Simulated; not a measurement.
PIr2

Input

```
crystal:
  lattice:
    - [0.0, 2.7172217575, 2.7172217575]
    - [2.7172217575, 0.0, 2.7172217575]
    - [2.7172217575, 2.7172217575, 0.0]
  atoms:
    - { symbol: P, position: [0.0, 0.0, 0.0] }
    - { symbol: Ir, position: [0.25, 0.25, 0.25] }
    - { symbol: Ir, position: [0.75, 0.75, 0.75] }
basis:
  ecutwfc: 500
kpoints:
  mp_grid: { grid: [14, 14, 14] }
hamiltonian:
  xc: r2scan
scf:
  occupations: { method: gaussian, width: 0.1 }
output:
  forces: true
  stress: true
  eigenvalues: true
  write_density: true
  write_potential: true
  elf: true
  volumetric_format: npy
```

Launched as:

```sh
dft run input.yaml --threads 2 --pin off --max-ram 5120MiB --backend cpu --events-out ev --progress --plain --runs-dir out
```

Below, planes, directions and counts refer to the conventional cell (a = 5.43 Å, b = 5.43 Å, c = 5.43 Å, α = 90.00°, β = 90.00°, γ = 90.00°).

Space group Fm-3m; changed on purpose from its base cell (volume × 0.94); computed pressure about 22 GPa in this cell; computed without spin polarisation.

All numbers below come from DFT r2SCAN, scalar-relativistic, plane waves, PAW.

The density is the valence pseudo-density of a PAW calculation; it isn't the true density close to the nuclei.

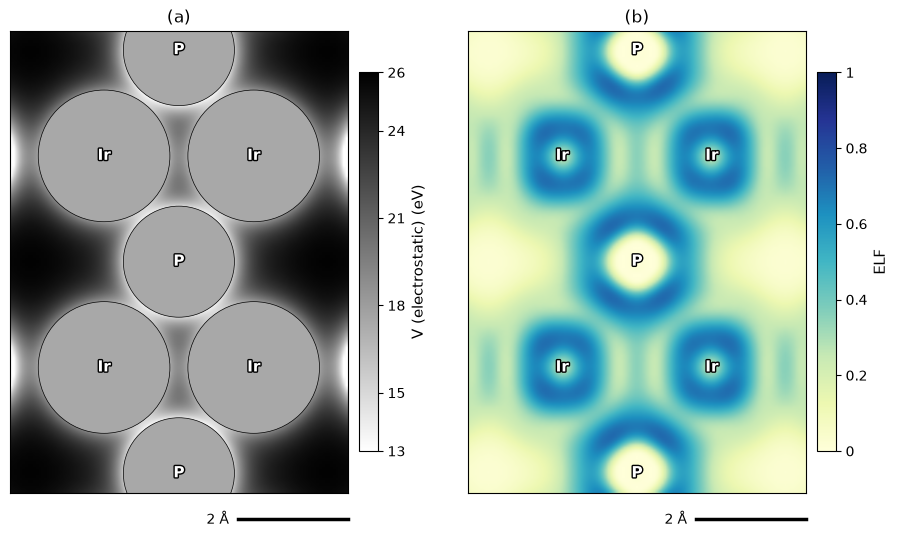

Figure 1. (a) electrostatic potential (local pseudopotential plus Hartree) felt by an electron; (b) ELF on the (011) plane of the conventional cell. Grey discs cover the atomic cores in the potential map.

Q: Read the bonding off the picture.

A:
- The section cuts through P and Ir sites.
- P–Ir (2.35 Å): the ELF peaks at about 0.70 in the valence shell of P, 0.8 Å from its nucleus, and is about 0.45 at the midpoint.
- The features right at Ir lie inside the PAW spheres, where the map follows smoothed inner orbitals and isn't to be read closely.
- Outside the cores the potential energy rises away from the atoms and is highest about 2.4 Å from the nearest atoms; its zero is arbitrary.

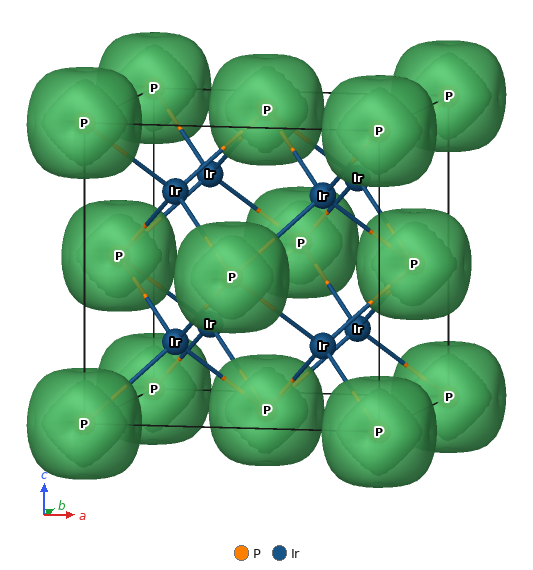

Figure 2. Isosurface of the ELF at 0.55 (green), seen slightly off an axis. Core shells and regions of very low density are left out. Sticks mark near contacts.

Q: Where are the electrons localised?

A: At this value the surface marks out four regions wrapped around P (the valence shell of each), counted in one cell of 12 atoms. Any copies at cell faces, edges or corners count once.

Q: Does the calculation give a band gap?

A: It has no gap at the Fermi level at this level of theory.
